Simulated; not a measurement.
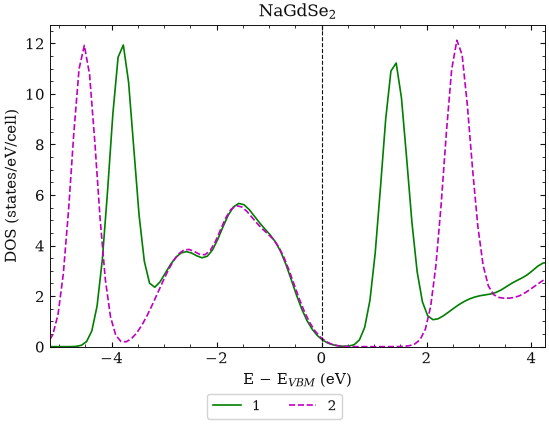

Total densities of states of NaGdSe₂, space group R-3m, 4 atoms in the primitive cell (a = 4.171 Å, c = 20.737 Å (hexagonal axes)), by two methods on the same cell. The DOS curves are built from the levels of the k mesh with Gaussians 0.55 eV wide, which also blur the band edges; ripples of that width can come from the mesh. Each is counted from its own valence-band top.

### Which curve is which? The methods: r2SCAN (LAPW), PBEsol.

1 is PBEsol; 2 is r2SCAN (LAPW). PBEsol gives a gap of 1.27 eV and r2SCAN (LAPW) gives a gap of 1.93 eV.

Settings. PBEsol: built-in PAW, collinear spin, ferromagnetic start, no spin-orbit coupling, 8×8×8 k mesh, 420 eV cutoff, Fermi-Dirac smearing of 0.05 eV. r2SCAN (LAPW): all-electron LAPW, collinear spin, ferromagnetic start, no spin-orbit coupling, 8×8×8 k mesh, Fermi-Dirac smearing of 0.05 eV.

Gaps are the smallest over all k points computed. The two runs differ in basis as well. The run ends ferromagnetic, with 7.00 μB a cell. Spin-orbit coupling is left out, which matters for Gd and Se. Semilocal functionals put the empty 4f levels of Gd too low. LDA, GGA and most meta-GGA functionals understate gaps. The cell comes from a database of computed structures, and whether it is the stable form of this composition wasn't checked. PBEsol: the magnetic state is the one that this start led to; another may lie lower. PBEsol: the PAW data sets were made with another functional. r2SCAN (LAPW): an open f shell can end in a state above the lowest.

Wall time of the runs with 4 atoms in the input: r2SCAN band structure, 59 s on 4 threads of Intel Xeon at 2.7 GHz; PBEsol band structure, 82 s on 2 threads of Intel Xeon at 2.5 GHz (Skylake/Cascade Lake). Launch command of the longer: `dft run input.yaml --threads 2 --pin off --max-ram 5632MiB --backend cpu --events-out ev --progress --plain --runs-dir out`. This isn't a like-for-like benchmark. The hosts were shared, and the program was a development build.
